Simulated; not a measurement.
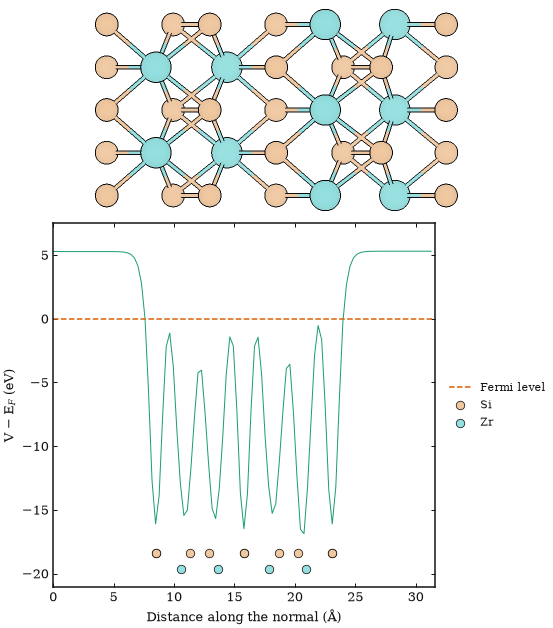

Plane-averaged electrostatic potential energy of an electron across the slab; circles at the bottom mark the heights of the atoms (positions after relaxation). The structure is drawn too. System: a (010) slab cut from ZrSi₂ (Cmcm), of composition Zr₂Si₅ (not the bulk's), ended by Si planes, 14 atoms in the cell. Computed with an electronic-structure code: DFT PBEsol, scalar-relativistic, plane waves, PAW, no spin polarisation, 8×8×1 k mesh, 420 eV cutoff, Gaussian smearing of 0.1 eV.

The work function is 5.30 eV on the top face and 5.27 eV on the bottom face. The two vacuum levels nearly agree, so the slab has next to no dipole along its normal. The outermost atoms are 14.6 Å apart, which leaves 17.0 Å of vacuum in a cell 31.6 Å high.

Time and hardware: a run of the PBEsol relaxation behind this (14 atoms in its input) needed 3.1 min (wall time) on 2 threads of Intel Xeon Platinum 8259CL (Skylake/Cascade Lake), with a peak memory of 0.96 GiB. The host was shared, and the program was a development build.
